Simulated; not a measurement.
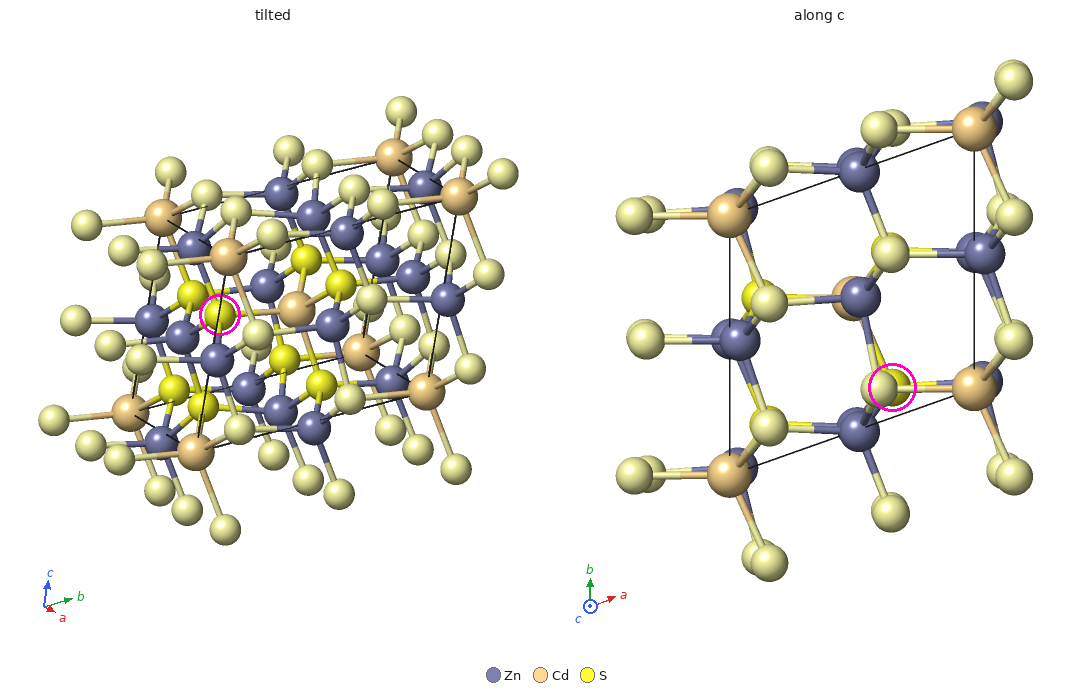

Structure drawing (ball-and-stick), viewed slightly off an axis and along the c axis. The frame is the unit cell; atoms at its boundary are shown with their periodic copies. Bonded neighbours in the next cells are drawn too, in fainter colours.

Lattice: a = 7.85 Å, b = 7.85 Å, c = 7.85 Å, α = 60.00°, β = 60.00°, γ = 60.00°.

Sticks mark Cd–S up to 3.19 Å, S–Zn up to 2.93 Å (cut-off distances).

The composition is Zn$_{3}$CdS$_{4}$.

> What are the neighbours of Cd?

Each Cd has four S in a distorted tetrahedral arrangement at about 2.4 to 2.6 Å.

> Look at the ringed atom: what is it and what does it bond to?

It is a sulfur atom, bonded to three Zn and one Cd in a distorted tetrahedral arrangement (about 2.3 to 2.4 Å to Zn, 2.5 Å to Cd).

> Describe the connectivity.

The bonds build a three-dimensional framework.

The model was built from a structure listed in the Materials Project. The cell is a frame of a molecular-dynamics run on it. It was run through an electronic-structure code as a DFT input.

At this level of theory the cell isn't at rest (force components up to 0.8 eV/Å), so its distances can differ from those at equilibrium, the more so the softer the solid.
